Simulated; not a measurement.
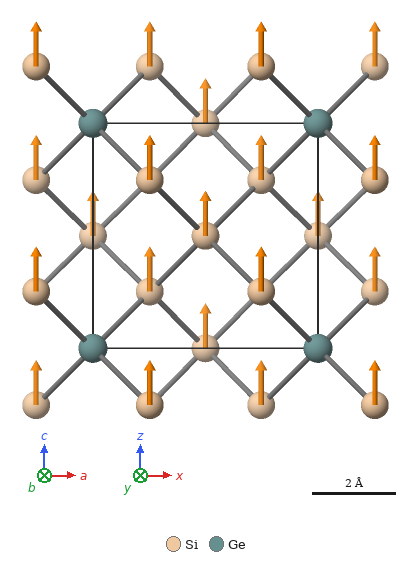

A scan of solid Si₇Ge (P-43m): the whole Si sublattice is shifted rigidly, along Cartesian [0 0 1], all else fixed. The picture shows the reference cell. The orange arrows give the direction of positive displacement. Style: ball-and-stick. Shown: the cell of the calculation, along the b axis.

These are results of DFT r2SCAN, scalar-relativistic, plane waves, PAW, not measurements. (plane-wave cutoff 500 eV; k-point mesh 6 × 6 × 6; occupations gaussian; smearing width 0.05 eV; no spin polarisation). Energies (free energies at the smearing named) are counted from the relaxed crystal.

```
Si Ge
1.0
     5.46797    0.00000    0.00000
     0.00000    5.46797    0.00000
     0.00000    0.00000    5.46797
Si Ge
7 1
Direct
  0.25243 0.25243 0.25243
  0.00000 0.50000 0.50000
  0.50000 0.50000 0.00000
  0.50000 0.00000 0.50000
  0.74757 0.25243 0.74757
  0.74757 0.74757 0.25243
  0.25243 0.74757 0.74757
  0.00000 0.00000 0.00000
```

### Predict the energy profile (the displacement: −0.3000, −0.2250, −0.1500, −0.0750, 0.0000, 0.0375, 0.0750, 0.1125, 0.1500, 0.1875, 0.2250, 0.2625, 0.3000 Å).

```csv
displacement (Å),ΔE (meV/cell)
−0.3000,577
−0.2250,329
−0.1500,148
−0.0750,37
0.0000,0
0.0375,9
0.0750,37
0.1125,83
0.1500,148
0.1875,230
0.2250,329
0.2625,445
0.3000,577
```

Points that are alike by symmetry were computed once.

Of the computed points the lowest is at the displacement 0.00 Å, 0 meV/cell. A fit over the points gives a curvature at zero of about 13 eV/Å² per cell. The well is symmetric. At the highest point the shortest interatomic distance is 2.23 Å, against 2.36 Å in the reference. The distortion takes the space group from P-43m to Cmm2.

As a plot (hollow markers are points alike by symmetry):

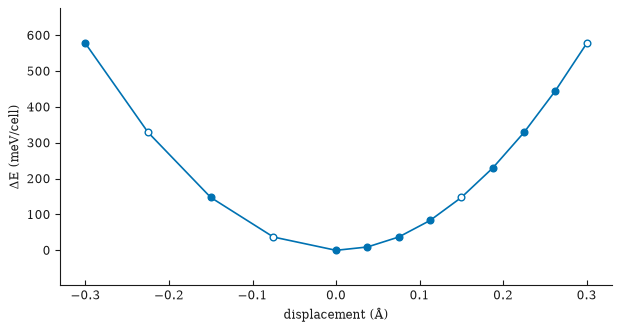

Run times: 9 of the runs behind this (r2SCAN single point; inputs of 8 atoms) took 11 to 22 s of wall time each (median 16 s), on 2 threads of virtual AMD Turin (Zen 5). Launch command: `dft run input.yaml --threads 2 --pin off --max-ram 5120MiB --backend cpu --events-out ev --progress --plain --runs-dir out`. The hosts were shared with other jobs. The program was a development build.
